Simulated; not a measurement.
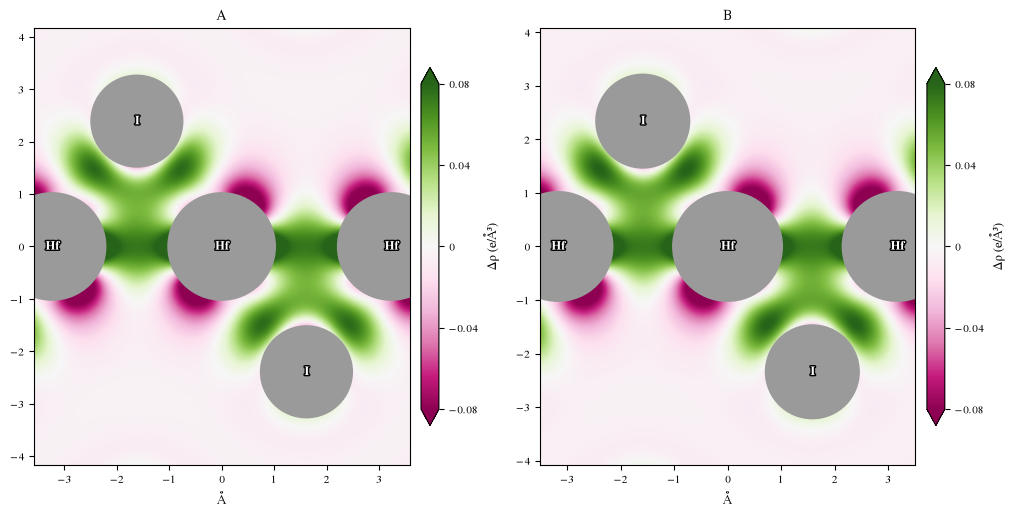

HfI3: deformation density on the (11̄0) plane of the conventional cell at two volumes, with the same fractional coordinates and one colour scale. Grey discs cover the cores. Panel B has 94 % of the volume of panel A.

Space group P6_3/mcm. The cell comes from a database of computed structures, not from a measurement.

The calculation used DFT r2SCAN, scalar-relativistic, plane waves, PAW.

### How do bonds, bonding charge and pressure respond to this change of volume?

From A to B, Hf–I goes from 2.89 to 2.83 Å, and Δρ at its midpoint from +0.058 to +0.062 e/Å³.
- The pressure is 0.2 GPa in A and 3.0 GPa in B.
- Bader charges in A: Hf +1.70 and I −0.57 e; in B: Hf +1.69 and I −0.56 e.
- The rearranged charge is 0.21 e an atom in A and 0.20 e in B.
- The scaled cell isn't relaxed: forces reach 0.7 eV/Å.

Cost: of two timed runs behind this (inputs of 8 atoms), the shorter took 2.2 min of wall time and the longer 2.3 min, on 2 threads of Arm Neoverse N1. The hosts were shared, and the program was a development build.
